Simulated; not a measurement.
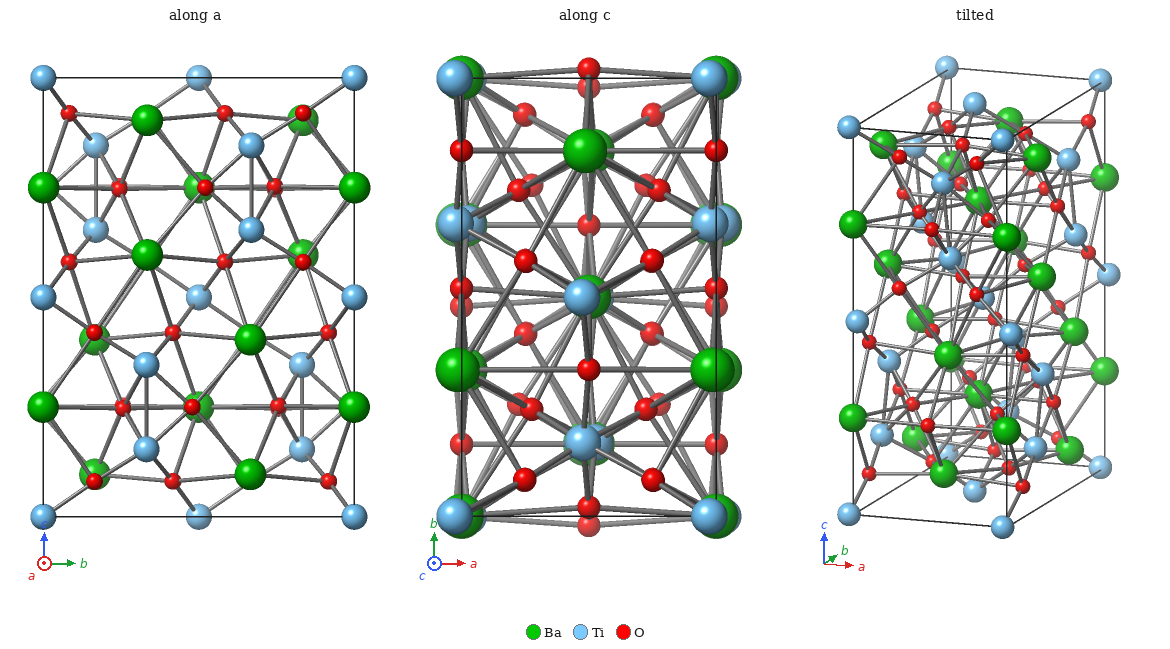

The crystal in a ball-and-stick representation, seen along the a axis, along the c axis and slightly off an axis. The wireframe shows the conventional unit cell.

The lattice constants are a = 5.76 Å, b = 9.91 Å, c = 13.99 Å, α = 90.00°, β = 90.00°, γ = 90.00°.

The composition is BaTiO3.

> Give the crystal system and centring.

Base-centred orthorhombic.

> Describe the environment of the Ba atoms.

Twelve O at about 2.8 to 3.0 Å.

> What lies around O?

Four Ba and two Ti in a distorted octahedral arrangement (about 2.8 to 3.0 Å to Ba, 1.9 to 2.1 Å to Ti).

> Describe the connectivity.

The bonds build a three-dimensional framework.

The structure was taken from a structure listed in the Materials Project. Earlier steps of the study may have refined or changed the cell and positions. The program was used for an electronic-structure calculation on it.

Run time: the PBE band structure behind this (30 atoms in its input) took 7.3 s of wall time on one NVIDIA H100 GPU, with 4 threads of AMD EPYC 7R13 (Zen 3). The host was shared with other jobs. The program was a development build.
